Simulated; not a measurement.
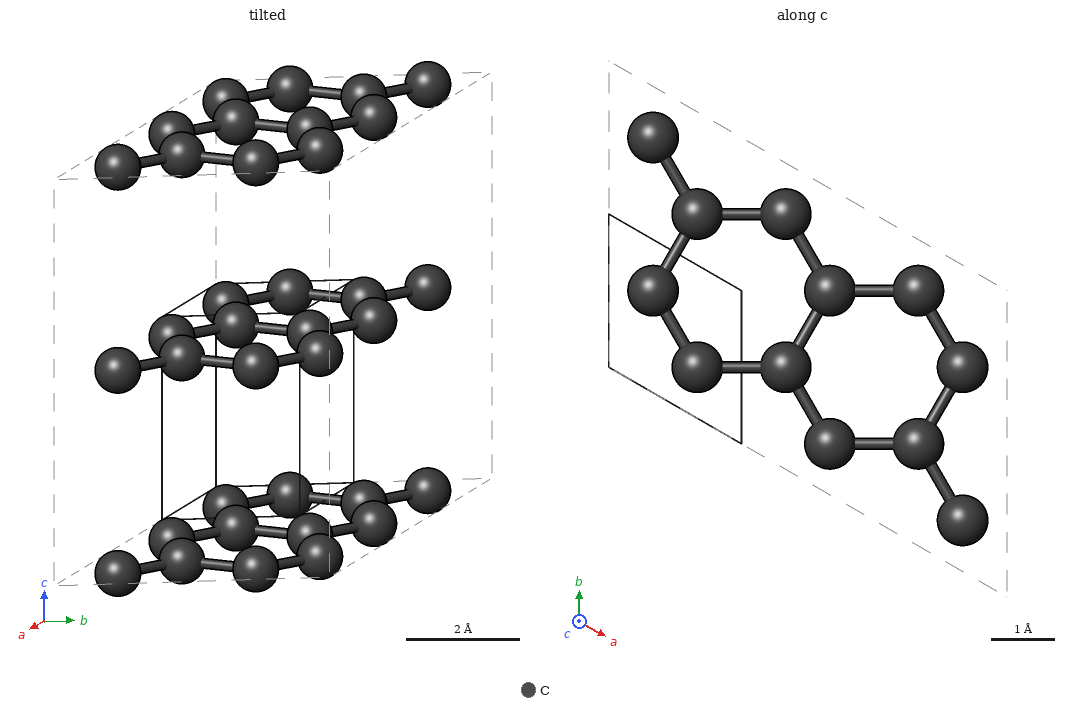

An orthographic ball-and-stick view of the structure, slightly off an axis and along the c axis. The structure is repeated 3×2×2 times; solid lines mark one conventional unit cell.

What can be read from this drawing?

- The element is carbon.
- Space group: P6/mmm (No. 191). Lattice: primitive hexagonal.
- The cell holds two atoms.
- The coordination shell of C holds three C in a trigonal planar arrangement at about 1.4 Å.
- The bonds build C layers parallel to (001).

Its origin is a structure listed in the Materials Project. The cell was then strained or its atoms displaced on purpose. The program was used for an electronic-structure calculation on it.

The PBE+D3(BJ) single point behind this (2 atoms in its input) took 3.1 s of wall time on one thread of AMD EPYC 7R43 (Zen 3), with a peak memory of 0.41 GiB. The host was shared, and the program was a development build.
